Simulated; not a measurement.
Geometry relaxation, with input and output: CH6Si14 (part 1 of 3)

- system: CH6Si14 (slab, 42 atoms in the cell)
- method: DFT PBE+D3(BJ), scalar-relativistic, plane waves, PAW, no spin polarisation

The structure derives from an entry of the Crystallography Open Database. The input holds or restrains some coordinates.

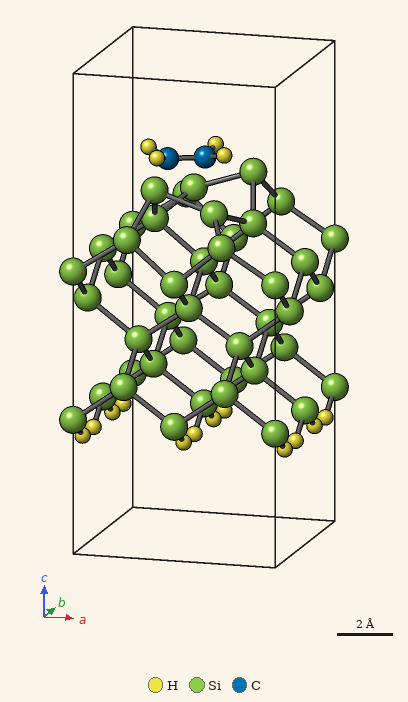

**Figure 1.** The structure as given in the input (ball-and-stick view of the cell of the calculation, with the vacuum cut short, seen slightly off an axis). An atom can appear more than once, as a periodic image.

Input file:
```yaml
crystal:
  lattice:
    - [7.6671912071, 0.0, 0.0]
    - [0.0, 7.6671912071, 0.0]
    - [0.0, 0.0, 28.3426103428]
  atoms:
    - { symbol: H, position: [0.5, 0.3413258562, 0.299901805] }
    - { symbol: H, position: [0.5, 0.6586741438, 0.299901805] }
    - { symbol: H, position: [0.5, 0.8413258562, 0.299901805] }
    - { symbol: H, position: [0.5, 0.1586741438, 0.299901805] }
    - { symbol: H, position: [0.0, 0.6586741438, 0.299901805] }
    - { symbol: H, position: [0.0, 0.3413258562, 0.299901805] }
    - { symbol: H, position: [0.0, 0.1586741438, 0.299901805] }
    - { symbol: H, position: [0.0, 0.8413258562, 0.299901805] }
    - { symbol: Si, position: [0.5, 0.5, 0.3302563133] }
    - { symbol: Si, position: [0.5, 0.0, 0.3302563133] }
    - { symbol: Si, position: [0.0, 0.5, 0.3302563133] }
    - { symbol: Si, position: [0.0, 0.0, 0.3302563133] }
    - { symbol: Si, position: [0.75, 0.5, 0.3780776221] }
    - { symbol: Si, position: [0.75, 0.0, 0.3780776221] }
    - { symbol: Si, position: [0.25, 0.5, 0.3780776221] }
    - { symbol: Si, position: [0.25, 0.0, 0.3780776221] }
    - { symbol: Si, position: [0.75, 0.75, 0.4258989311] }
    - { symbol: Si, position: [0.75, 0.25, 0.4258989311] }
    - { symbol: Si, position: [0.25, 0.75, 0.4258989311] }
    - { symbol: Si, position: [0.25, 0.25, 0.4258989311] }
    - { symbol: Si, position: [0.0013273795, 0.75, 0.4762395904] }
    - { symbol: Si, position: [-0.0013273795, 0.25, 0.4762395904] }
    - { symbol: Si, position: [0.5012195402, 0.75, 0.4713801939] }
    - { symbol: Si, position: [0.4987804598, 0.25, 0.4713801939] }
    - { symbol: Si, position: [0.0, 0.0, 0.5260695028] }
    - { symbol: Si, position: [0.0, 0.5, 0.5260695028] }
    - { symbol: Si, position: [0.5, 0.0, 0.5178033192] }
    - { symbol: Si, position: [0.5, 0.5, 0.5178033192] }
    - { symbol: Si, position: [0.2614780175, 0.0155182396, 0.5712646603] }
    - { symbol: Si, position: [0.2614780175, 0.4844817604, 0.5712646603] }
    - { symbol: Si, position: [0.7385219825, -0.0155182396, 0.5712646603] }
    - { symbol: Si, position: [0.7385219825, 0.5155182396, 0.5712646603] }
    - { symbol: Si, position: [0.329679467, 0.25, 0.6237551315] }
    - { symbol: Si, position: [0.3763134333, 0.75, 0.5976711172] }
    - { symbol: Si, position: [0.6236865667, 0.25, 0.5976711172] }
    - { symbol: Si, position: [0.670320533, 0.75, 0.6237551315] }
    - { symbol: C, position: [0.443226489, 0.0833333333, 0.6780902821] }
    - { symbol: C, position: [0.6046079925, 0.1630301167, 0.6780902821] }
    - { symbol: H, position: [0.3269316108, 0.1568189292, 0.6869109234] }
    - { symbol: H, position: [0.4308839369, -0.0536786841, 0.6869109234] }
    - { symbol: H, position: [0.6169505445, 0.3000421341, 0.6869109234] }
    - { symbol: H, position: [0.7209028707, 0.0895445209, 0.6869109234] }
basis:
  ecutwfc: 420
kpoints:
  mp_grid: { grid: [4, 4, 1] }
hamiltonian:
  xc: pbe
  dispersion: d3bj
scf:
  occupations: { method: gaussian, width: 0.05 }
output:
  forces: true
  eigenvalues: true
  write_density: true
  write_potential: true
  elf: true
  volumetric_format: npy
relax:
  adjacent_minimum: "off"
  f_tol: 0.03
  max_steps: 70
  constraints:
    - { sites: [0, 1, 2, 3, 4, 5, 6, 7, 8, 9, 10, 11, 12, 13, 14, 15, 16, 17, 18, 19] }
efield:
  axis: 3
  dipole_correction: true
```

Machine: 8 threads of Arm Neoverse N1, 98 GiB of memory available, shared host.

Launched with:
```bash
dft run input.yaml --threads 8 --pin off --max-ram 22528MiB --backend cpu --events-out ev --progress --plain --runs-dir out
```

Log:
```
Engine: dft, aarch64-unknown-linux-gnu
Pseudopotentials: kind: paw
Pseudopotential: H, paw, valence charge 1, recommended cutoff 420 eV (normal), H.paw
Pseudopotential: Si, paw, valence charge 4, recommended cutoff 420 eV (normal), Si.paw
Pseudopotential: C, paw, valence charge 4, recommended cutoff 420 eV (normal), C.paw
Functional definition: PBE
  parameter kappa = 0.804
  parameter beta = 0.06672455060314922
  exchange = pbe_x(kappa = kappa, mu = beta*pi^2/3)
  correlation = pbe_c(beta = beta)
Crystal: 42 atoms, lattice volume = 1666.144 Å³
Basis set: ecut = 420 eV, 32547 PW (Γ), exchange–correlation on 108×108×384 points (8 copies of the dense FFT grid, shifted against one another)
Bands: 108, of which v1, the nominal top of the filled ones, is band 66 counted from 1 (65 counted from 0)
Symmetry: 1 space group operations
Space group: P1 (ITA 1), of the structure as read, at distance tolerance 1.2e-4 Å
k-points: 10 of 16 (time reversal used)
Non-local potential: H, projectors of the file, l = 0: 2, l = 1: 1
Non-local potential: Si, projectors of the file, l = 0: 2, l = 1: 2, l = 2: 2
Non-local potential: C, projectors of the file, l = 0: 2, l = 1: 2, l = 2: 1
PAW form: soft (Blöchl's): semilocal exchange-correlation on the pseudo side does not see the compensation charge
PAW one-centre angular grid: H, 110 points (default); XC on 64 Gauss nodes
PAW one-centre angular grid: Si, 110 points (default); XC on 64 Gauss nodes
PAW one-centre angular grid: C, 110 points (default); XC on 64 Gauss nodes
Initial density: superposition of atomic densities (neutral atoms: chi_scale 0, normalization atom), corrected by the library's trained network
Initial wavefunctions: pseudopotential atomic-orbital guess
Functional: x = pbe(κ = 0.804, μ = 0.2195149727645171), c = pbe(β = 0.06672455060314922)
SCF iter   1: F=—  HF=-18494.382334 eV  |F-HF|=—  |Δ(HF+E_count)|=         —  Δρ=3.00e-3  dr2=4.19e-1  ethr=1.77e-3  p=-0.129 e·Å  D=-1.40e-2 V/Å  ΔV_dip=0.40 eV  dr2_dipole=1.59e-1  V_vac-E_F(+/−)=4.23/3.83 eV  ⟨swp⟩=7.4  Hψ=5906  notcnv=0  defer=245
efield: sawtooth ramp at fractional position 0.9434 (placed from the atoms, in the widest stretch of the axis that holds none; the zero of the levels goes with the place), width 0.1000; the density the first Hamiltonian is built on has a dipole p = -0.129 e·Å; the dipole correction subtracts the counter field D = -1.40e-2 V/Å, which shifts the + side's vacuum level by +0.40 eV against the − side's; the planar-averaged density in the ramp window peaks in size at 1.4e-5 e/Å³
preconditioner: auto → Resta (q_TF=auto, 1.788 Å⁻¹)  ε∞=2.5  [insulator: Δε(μ)=0.198 eV  Ē_g=8.396 eV  σ=0.050 eV  W_gap=0.99  n_scr=156 (ndim 8)  ℏωp=10.4 eV  f_vac=0.555  D(μ)=0.06/eV (n_scr^D=0)  ε∞_Penn≈2.5  vacuum switching on, ρ_ref=5.1e-3 e/Å³]
SCF iter   2: F=—  HF=-18494.386647 eV  |F-HF|=—  |Δ(HF+E_count)|=   4.31e-3  Δρ=1.85e-3  dr2=6.14e-1  ethr=3.17e-4  p=0.237 e·Å  D=2.58e-2 V/Å  ΔV_dip=-0.73 eV  dr2_dipole=2.45e-1  V_vac-E_F(+/−)=3.96/4.70 eV  ⟨swp⟩=2.5  Hψ=1806  notcnv=0  defer=350
SCF iter   3: F=—  HF=-18494.333228 eV  |F-HF|=—  |Δ(HF+E_count)|=   5.34e-2  Δρ=1.19e-3  dr2=9.94e-2  ethr=3.17e-4  p=0.021 e·Å  D=2.31e-3 V/Å  ΔV_dip=-0.07 eV  dr2_dipole=4.10e-2  V_vac-E_F(+/−)=4.06/4.12 eV  ⟨swp⟩=3.5  Hψ=1074  notcnv=0  defer=350
SCF iter   4: F=—  HF=-18494.327225 eV  |F-HF|=—  |Δ(HF+E_count)|=   6.00e-3  Δρ=7.32e-4  dr2=1.99e-2  ethr=7.53e-5  p=0.099 e·Å  D=1.08e-2 V/Å  ΔV_dip=-0.31 eV  dr2_dipole=3.56e-5  V_vac-E_F(+/−)=3.94/4.25 eV  ⟨swp⟩=1.2  Hψ=1252  notcnv=0  defer=348
SCF iter   5: F=—  HF=-18494.327015 eV  |F-HF|=—  |Δ(HF+E_count)|=   2.10e-4  Δρ=2.62e-4  dr2=1.60e-3  ethr=1.51e-5  p=0.119 e·Å  D=1.29e-2 V/Å  ΔV_dip=-0.37 eV  dr2_dipole=6.37e-6  V_vac-E_F(+/−)=3.90/4.27 eV  ⟨swp⟩=2.0  Hψ=1355  notcnv=0  defer=348
SCF iter   6: F=—  HF=-18494.327351 eV  |F-HF|=—  |Δ(HF+E_count)|=   3.36e-4  Δρ=1.13e-4  dr2=3.25e-4  ethr=1.21e-6  p=0.127 e·Å  D=1.38e-2 V/Å  ΔV_dip=-0.39 eV  dr2_dipole=2.95e-7  V_vac-E_F(+/−)=3.88/4.27 eV  ⟨swp⟩=2.0  Hψ=1389  notcnv=0  defer=348
SCF iter   7: F=—  HF=-18494.327439 eV  |F-HF|=—  |Δ(HF+E_count)|=   8.79e-5  Δρ=4.59e-5  dr2=6.11e-5  ethr=2.46e-7  p=0.129 e·Å  D=1.40e-2 V/Å  ΔV_dip=-0.40 eV  dr2_dipole=1.98e-6  V_vac-E_F(+/−)=3.87/4.27 eV  ⟨swp⟩=2.1  Hψ=1192  notcnv=0  defer=348
SCF iter   8: F=-18494.327456 eV  HF=-18494.327455 eV  |F-HF|=6.03e-7  |Δ(HF+E_count)|=   1.56e-5  Δρ=1.79e-5  dr2=8.75e-6  ethr=1.70e-8  p=0.130 e·Å  D=1.41e-2 V/Å  ΔV_dip=-0.40 eV  dr2_dipole=3.89e-7  V_vac-E_F(+/−)=3.87/4.27 eV  ⟨swp⟩=31.2  Hψ=14565  notcnv=0
WARN: dispersion: an atom stands within reach of a switch of its C6 between two reference coordination numbers of its element: through that C6 alone, e_disp changes by 0.025 eV or more while the distances to its neighbours run over a stretch of 0.05 Å that contains this geometry (sites counted from 0 in the run's list of atoms or, in a supercell that it derives, in that cell's: here a list of 42) — site 33 (Si): coordination number 3.317 (about 3.17 to 3.46 with every neighbour 0.05 Å farther or nearer), switch near 3.404 between the references 2.941 (weight 0.66) and 3.868 (weight 0.34), e_disp changing by some 0.03 eV. This is how the published method behaves, and the energy and the forces stay consistent. Where you compare this geometry's total energy with another's, compare their components.e_disp too, and, where the geometries are yours to choose, keep both on one side of the switch, which a site's coordination number tells: a relaxation that ends in reach of it can search the other side under relax.adjacent_minimum: search, except where no move that the cell, the constraints and the symmetry allow carries the atom there
SCF 1 converged in 8 iterations: F = -18494.327456 eV  dr2 = 8.75e-6
  greatest PAW one-centre occupation: 0.689 electrons in one spin orbital (limit 2), on the Si atom at site 32 (counted from 0), in its partial waves of l = 0
relax step   1: F+E_penalty+E_count = -18494.32745556 eV  Δ(F+E_penalty+E_count) = +0.000e0 eV  max|allowed force component| = 2.607e0 eV/Å  Δτ_max = 0.0000 Å  (8 SCF iters, dr2 threshold 2.25e-5 eV, accepted)
Initial density: handed on by an earlier stage of this run
Initial wavefunctions: those handed on with the density
iter 1 solved again at ethr=2.64e-4 eV; its pass at ethr=3.10e-3 eV (dr2=3.49e-1 eV) is discarded
SCF iter   1: F=—  HF=-18495.461201 eV  |F-HF|=—  |Δ(HF+E_count)|=         —  Δρ=5.51e-3  dr2=3.66e-1  ethr=2.64e-4  p=0.130 e·Å  D=1.41e-2 V/Å  ΔV_dip=-0.40 eV  dr2_dipole=1.54e-3  V_vac-E_F(+/−)=3.99/4.39 eV  ⟨swp⟩=2.0  Hψ=4321  notcnv=0  defer=351
efield: sawtooth ramp at fractional position 0.9434 (handed on by an earlier solve), width 0.1000; the density the first Hamiltonian is built on has a dipole p = 0.130 e·Å; the dipole correction subtracts the counter field D = 1.41e-2 V/Å, which shifts the + side's vacuum level by -0.40 eV against the − side's; the planar-averaged density in the ramp window peaks in size at 1.2e-6 e/Å³
preconditioner: auto → Resta (q_TF=auto, 1.788 Å⁻¹)  ε∞=2.5  [insulator: Δε(μ)=0.448 eV  Ē_g=8.550 eV  σ=0.050 eV  W_gap=1.00  n_scr=156 (ndim 8)  ℏωp=10.5 eV  f_vac=0.556  D(μ)=0.00/eV (n_scr^D=0)  ε∞_Penn≈2.5  vacuum switching on, ρ_ref=5.3e-3 e/Å³]
SCF iter   2: F=—  HF=-18495.391376 eV  |F-HF|=—  |Δ(HF+E_count)|=   6.98e-2  Δρ=2.41e-3  dr2=6.20e-2  ethr=2.64e-4  p=0.076 e·Å  D=8.26e-3 V/Å  ΔV_dip=-0.23 eV  dr2_dipole=6.06e-4  V_vac-E_F(+/−)=4.11/4.35 eV  ⟨swp⟩=3.0  Hψ=1450  notcnv=0  defer=351
SCF iter   3: F=—  HF=-18495.387969 eV  |F-HF|=—  |Δ(HF+E_count)|=   3.41e-3  Δρ=1.12e-3  dr2=3.46e-2  ethr=4.70e-5  p=0.102 e·Å  D=1.11e-2 V/Å  ΔV_dip=-0.31 eV  dr2_dipole=5.44e-3  V_vac-E_F(+/−)=4.10/4.41 eV  ⟨swp⟩=2.0  Hψ=1747  notcnv=0  defer=361
SCF iter   4: F=—  HF=-18495.388314 eV  |F-HF|=—  |Δ(HF+E_count)|=   3.45e-4  Δρ=5.11e-4  dr2=3.39e-2  ethr=2.62e-5  p=0.042 e·Å  D=4.60e-3 V/Å  ΔV_dip=-0.13 eV  dr2_dipole=1.31e-2  V_vac-E_F(+/−)=4.15/4.28 eV  ⟨swp⟩=2.0  Hψ=1473  notcnv=0  defer=361
SCF iter   5: F=—  HF=-18495.384854 eV  |F-HF|=—  |Δ(HF+E_count)|=   3.46e-3  Δρ=2.06e-4  dr2=1.05e-3  ethr=2.57e-5  p=0.078 e·Å  D=8.42e-3 V/Å  ΔV_dip=-0.24 eV  dr2_dipole=8.90e-5  V_vac-E_F(+/−)=4.12/4.36 eV  ⟨swp⟩=1.6  Hψ=1024  notcnv=0  defer=361
SCF iter   6: F=—  HF=-18495.384835 eV  |F-HF|=—  |Δ(HF+E_count)|=   1.88e-5  Δρ=7.36e-5  dr2=1.90e-4  ethr=7.97e-7  p=0.081 e·Å  D=8.82e-3 V/Å  ΔV_dip=-0.25 eV  dr2_dipole=2.12e-5  V_vac-E_F(+/−)=4.10/4.35 eV  ⟨swp⟩=2.0  Hψ=1371  notcnv=0  defer=361
SCF iter   7: F=-18495.384830 eV  HF=-18495.384835 eV  |F-HF|=4.76e-6  |Δ(HF+E_count)|=   1.16e-7  Δρ=2.34e-5  dr2=1.74e-5  ethr=7.58e-8  p=0.084 e·Å  D=9.11e-3 V/Å  ΔV_dip=-0.26 eV  dr2_dipole=3.68e-7  V_vac-E_F(+/−)=4.10/4.36 eV  ⟨swp⟩=24.5  Hψ=12448  notcnv=0
WARN: dispersion: an atom stands within reach of a switch of its C6 between two reference coordination numbers of its element: through that C6 alone, e_disp changes by 0.025 eV or more while the distances to its neighbours run over a stretch of 0.05 Å that contains this geometry (sites counted from 0 in the run's list of atoms or, in a supercell that it derives, in that cell's: here a list of 42) — site 33 (Si): coordination number 3.342 (about 3.20 to 3.49 with every neighbour 0.05 Å farther or nearer), switch near 3.404 between the references 2.941 (weight 0.61) and 3.868 (weight 0.39), e_disp changing by some 0.03 eV. This is how the published method behaves, and the energy and the forces stay consistent. Where you compare this geometry's total energy with another's, compare their components.e_disp too, and, where the geometries are yours to choose, keep both on one side of the switch, which a site's coordination number tells: a relaxation that ends in reach of it can search the other side under relax.adjacent_minimum: search, except where no move that the cell, the constraints and the symmetry allow carries the atom there
SCF 2 converged in 7 iterations: F = -18495.384830 eV  dr2 = 1.74e-5
  greatest PAW one-centre occupation: 0.677 electrons in one spin orbital (limit 2), on the Si atom at site 32 (counted from 0), in its partial waves of l = 0
relax step   2: F+E_penalty+E_count = -18495.38483041 eV  Δ(F+E_penalty+E_count) = -1.057e0 eV  max|allowed force component| = 1.561e0 eV/Å  Δτ_max = 0.1948 Å  (7 SCF iters, dr2 threshold 1.00e-4 eV, accepted)
[... from here on the SCF iterations and repeated set-up lines of each step are left out, up to the last step ...]
SCF 3 converged in 7 iterations: F = -18496.207275 eV  dr2 = 1.88e-5
relax step   3: F+E_penalty+E_count = -18496.20727477 eV  Δ(F+E_penalty+E_count) = -8.224e-1 eV  max|allowed force component| = 1.464e0 eV/Å  Δτ_max = 0.1986 Å  (7 SCF iters, dr2 threshold 1.00e-4 eV, accepted)
SCF 4 converged in 7 iterations: F = -18496.901781 eV  dr2 = 1.21e-5
relax step   4: F+E_penalty+E_count = -18496.90178147 eV  Δ(F+E_penalty+E_count) = -6.945e-1 eV  max|allowed force component| = 1.699e0 eV/Å  Δτ_max = 0.1950 Å  (7 SCF iters, dr2 threshold 1.00e-4 eV, accepted)
SCF 5 converged in 7 iterations: F = -18497.388399 eV  dr2 = 9.34e-6
relax step   5: F+E_penalty+E_count = -18497.38839929 eV  Δ(F+E_penalty+E_count) = -4.866e-1 eV  max|allowed force component| = 1.696e0 eV/Å  Δτ_max = 0.2000 Å  (7 SCF iters, dr2 threshold 1.00e-4 eV, accepted)
SCF 6 converged in 7 iterations: F = -18497.704021 eV  dr2 = 7.49e-6
relax step   6: F+E_penalty+E_count = -18497.70402097 eV  Δ(F+E_penalty+E_count) = -3.156e-1 eV  max|allowed force component| = 1.176e0 eV/Å  Δτ_max = 0.1945 Å  (7 SCF iters, dr2 threshold 1.00e-4 eV, accepted)
SCF 7 converged in 7 iterations: F = -18497.816323 eV  dr2 = 6.36e-6
relax step   7: F+E_penalty+E_count = -18497.81632256 eV  Δ(F+E_penalty+E_count) = -1.123e-1 eV  max|allowed force component| = 3.432e-1 eV/Å  Δτ_max = 0.1936 Å  (7 SCF iters, dr2 threshold 1.00e-4 eV, accepted)
SCF 8 converged in 7 iterations: F = -18497.871928 eV  dr2 = 5.69e-6
relax step   8: F+E_penalty+E_count = -18497.87192780 eV  Δ(F+E_penalty+E_count) = -5.561e-2 eV  max|allowed force component| = 2.311e-1 eV/Å  Δτ_max = 0.2000 Å  (7 SCF iters, dr2 threshold 1.00e-5 eV, accepted)
SCF 9 converged in 8 iterations: F = -18497.906695 eV  dr2 = 8.80e-7
relax step   9: F+E_penalty+E_count = -18497.90669451 eV  Δ(F+E_penalty+E_count) = -3.477e-2 eV  max|allowed force component| = 1.587e-1 eV/Å  Δτ_max = 0.1946 Å  (8 SCF iters, dr2 threshold 4.55e-6 eV, accepted)
SCF 10 converged in 7 iterations: F = -18497.912646 eV  dr2 = 6.21e-6
relax step  10: F+E_penalty+E_count = -18497.91264569 eV  Δ(F+E_penalty+E_count) = -5.951e-3 eV  max|allowed force component| = 2.132e-1 eV/Å  Δτ_max = 0.2000 Å  (7 SCF iters, dr2 threshold 1.14e-5 eV, accepted)
SCF 11 converged in 7 iterations: F = -18497.930459 eV  dr2 = 2.25e-6
relax step  11: F+E_penalty+E_count = -18497.93045915 eV  Δ(F+E_penalty+E_count) = -1.781e-2 eV  max|allowed force component| = 7.904e-2 eV/Å  Δτ_max = 0.1359 Å  (7 SCF iters, dr2 threshold 2.14e-5 eV, accepted)
SCF 12 converged in 8 iterations: F = -18497.932435 eV  dr2 = 3.55e-8
```
